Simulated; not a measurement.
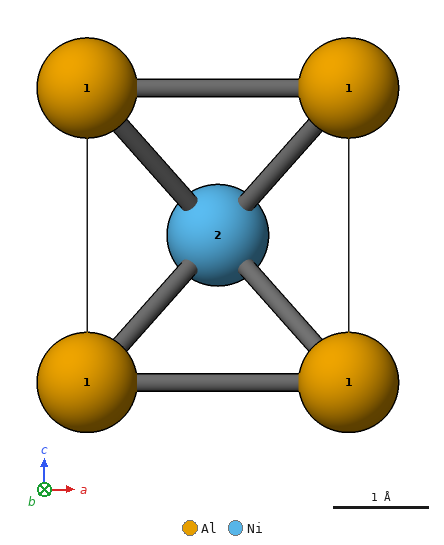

This is the input geometry for a relaxation of solid AlNi (set up in Cmmm). A ball-and-stick model of the cell of the calculation, seen along the b axis.

These are results of DFT LDA, scalar-relativistic, plane waves, PAW, not measurements.

The input:
```yaml
crystal:
  lattice:
    - [1.938694, -1.95319015, 0.0]
    - [1.938694, 1.95319015, 0.0]
    - [0.0, 0.0, 3.0994300413]
  atoms:
    - { symbol: Al, position: [0.0, 0.0, 0.0] }
    - { symbol: Ni, position: [0.5, 0.5, 0.5] }
basis:
  ecutwfc: 420
kpoints:
  mp_grid: { grid: [16, 16, 14] }
hamiltonian:
  xc: lda
scf:
  occupations: { method: gaussian, width: 0.1 }
output:
  forces: true
  stress: true
  eigenvalues: true
relax:
  adjacent_minimum: "off"
  f_tol: 0.005
  max_steps: 80
  cell: { stress_tol: 0.05 }
```

Command:
```bash
dft run input.yaml --threads 1 --pin off --max-ram 3072MiB --backend cpu --events-out ev --progress --plain --runs-dir out
```

What does the optimiser find from here?

Answer. No atom moves by more than 0.005 Å relative to the cell. Cell: a = b 2.752 → 2.829 Å (+2.8 %), c 3.099 → 2.840 Å (−8.4 %), γ 90.4° → 90.0°. Volume −3.2 %. Near-neighbour distances that change, for instance: Al1–Al1 2.752 → 2.829 Å, Ni2–Ni2 2.752 → 2.829 Å, Al1–Ni2 2.493 → 2.453 Å. Within 0.06 Å the space group is P4/mmm at the start and Pm-3m at the end; at a tighter tolerance it can be lower. Over 6 accepted moves (8 points after the start) the energy falls by 28.6 meV per atom. All forces vanish by symmetry, so only the cell relaxes. Pressure: −5.09 GPa at the start and 0.00 GPa at the end. At 2 points the geometry stayed and the basis and grid were re-selected for the new cell (energy shift of 0.1 meV per atom at most each time).

The end point in the same view:

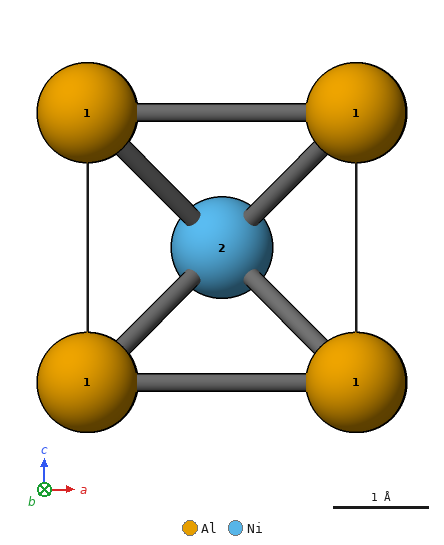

Timing: a run of the LDA cell relaxation behind this (2 atoms in its input) took 83 s of wall time on one thread of AMD EPYC 7R13 (Zen 3), with a peak memory of 0.54 GiB. The host was shared, and the program was a development build.
